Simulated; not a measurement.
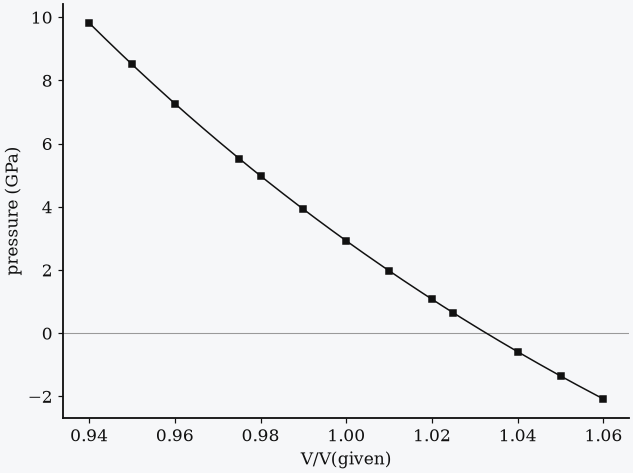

The figure shows the pressure against V/V(given).

How it was computed, with an electronic-structure code: periodic Kohn-Sham DFT of a crystal at fixed atoms, scaled to the stated factor times the given cell; pressure positive in compression, energy less spherical unpolarised free atoms. Level: PBE.

### For which of these solids was it computed?
A. WC, P-6m2 (No. 187), 10.3 Å³/atom
B. SrO, Fm-3m (No. 225), 17.0 Å³/atom
C. CdTe, P6_3mc (No. 186), 35.3 Å³/atom

B, SrO: pressure from −2.1 GPa to 9.8 GPa. The others give: CdTe, pressure from −1.033 GPa to 2.754 GPa; WC, pressure from −13.3 GPa to 38.0 GPa.

For CdTe, limits of the calculation: field gradient without spin-orbit coupling on heavy atoms; no spin-orbit coupling on heavy atoms; the atomic fractions, and in a volume scan the shape, are frozen while scaling, which makes layered, chain and framework solids too stiff.

For WC, limits of the calculation: field gradient without spin-orbit coupling on heavy atoms; no gap: field gradients move with the k mesh; no spin-orbit coupling on heavy atoms; the atomic fractions, and in a volume scan the shape, are frozen while scaling, which makes layered, chain and framework solids too stiff.

Time and hardware: 29 timed runs behind this (inputs of 2 to 4 atoms) took 1.5 to 26 s of wall time each (median 3 s), on one thread of various Arm Neoverse and Intel Xeon processors. The hosts were shared, so the times are rough. The program was a development build.
